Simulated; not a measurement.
A periodic structure is given below.

```yaml
crystal:
  lattice:
    - [3.63847, 0.00000, 0.00000]
    - [-1.81923, 3.15101, 0.00000]
    - [0.00000, 0.00000, 4.90537]
  atoms:
    - { symbol: Al, position: [0.00000, 0.00000, 0.00000] }
    - { symbol: Al, position: [0.33333, 0.66667, 0.64762] }
    - { symbol: Al, position: [0.66667, 0.33333, 0.35238] }
    - { symbol: Ni, position: [0.33333, 0.66667, 0.14658] }
    - { symbol: Ni, position: [0.66667, 0.33333, 0.85342] }
```

> Summarise the structure in words.

The stoichiometry is Al₃Ni₂. Its lattice is primitive hexagonal, its space group P-3m1 (No. 164). Atoms per cell: 5 (3 Al, 2 Ni).

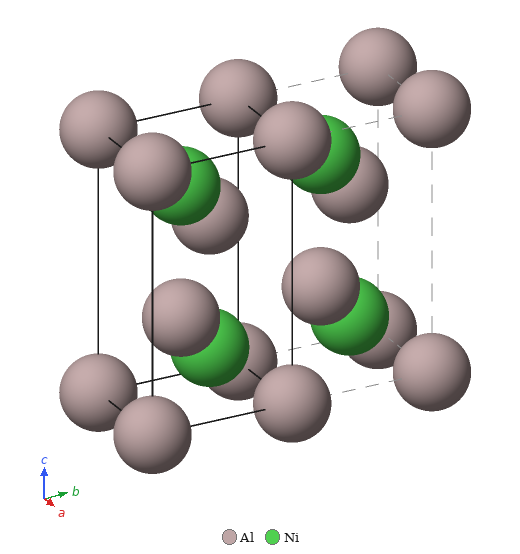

An orthographic spheres-only view of the structure, slightly off an axis. The conventional unit cell (solid box) is repeated to 1×2×1 cells. Colours: aluminium light grey, nickel green.

Its origin is a structure listed in the Materials Project. The cell was then strained or its atoms displaced on purpose. A calculation with the program used it as input.

At this level of theory the cell isn't at rest (compressed, at 45 GPa and force components up to 0.7 eV/Å), so its distances can differ from those at equilibrium, the more so the softer the solid.

The PBE single point behind this (5 atoms in its input) took 20 s of wall time on one thread (processor not recorded). The program was a development build.
